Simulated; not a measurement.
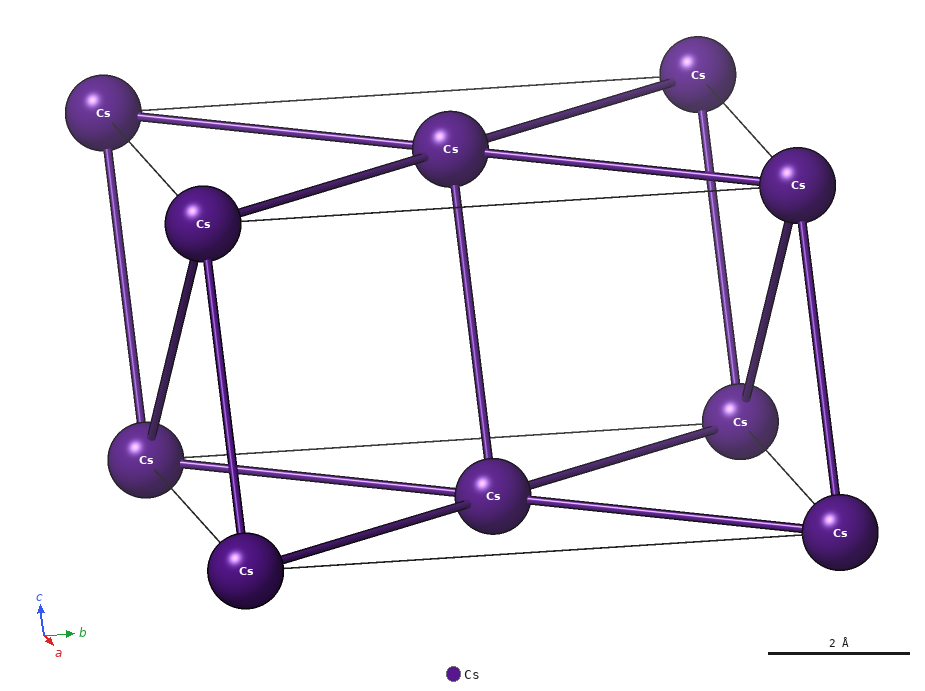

An orthographic ball-and-stick view of the structure, slightly off an axis. The frame is the conventional unit cell; atoms at its boundary are shown with their periodic copies. Cell: a = 6.078 Å, b = 8.734 Å, c = 5.144 Å, α = 90.00°, β = 120.26°, γ = 90.00°.

The element is caesium. It is base-centred monoclinic, space group C2/m (No. 12). The cell holds two atoms. Cs is linked to eight Cs in a distorted cubic arrangement at about 5.1 to 5.6 Å. The bonds build a three-dimensional framework.

The structure comes from a structure listed in the Materials Project. Earlier steps of the study may have refined or changed the cell and positions. A calculation with the program used it as input.

Timing: the PBE single point behind this took 7.5 s of wall time on one thread (processor not recorded). The program was a development build.
